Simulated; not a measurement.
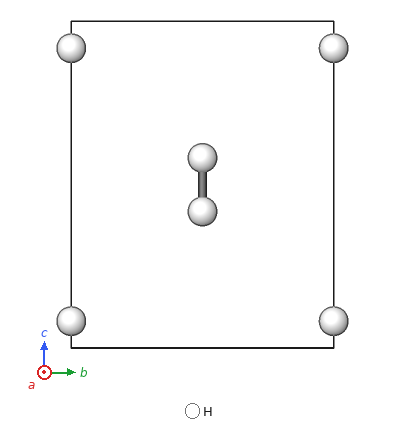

Structure drawing (ball-and-stick), viewed along the a axis. The drawn cell (a repeat of the simulation cell) is drawn as a box.

Cell: a = 3.75 Å, b = 3.67 Å, c = 4.57 Å, α = 90.00°, β = 90.00°, γ = 90.00°.

The bonds drawn are H–H up to 0.85 Å (cut-off distances).

The composition is H.

Question: How many neighbours does H have, and of what kind?

Answer: Each H has one H at about 0.8 Å.

Question: Does the bonding give isolated units, chains, sheets or a framework?

Answer: The bonds build separate H2 groups.

Origin of the cell: a structure listed in the Materials Project. The cell was then strained or its atoms displaced on purpose. It was run through an electronic-structure code as a DFT input.

Timing: the PBE single point behind this (2 atoms in its input) needed 1.3 s of wall time on one thread of Arm Neoverse V1, with a peak memory of 0.26 GiB. The host was shared, and the program was a development build.
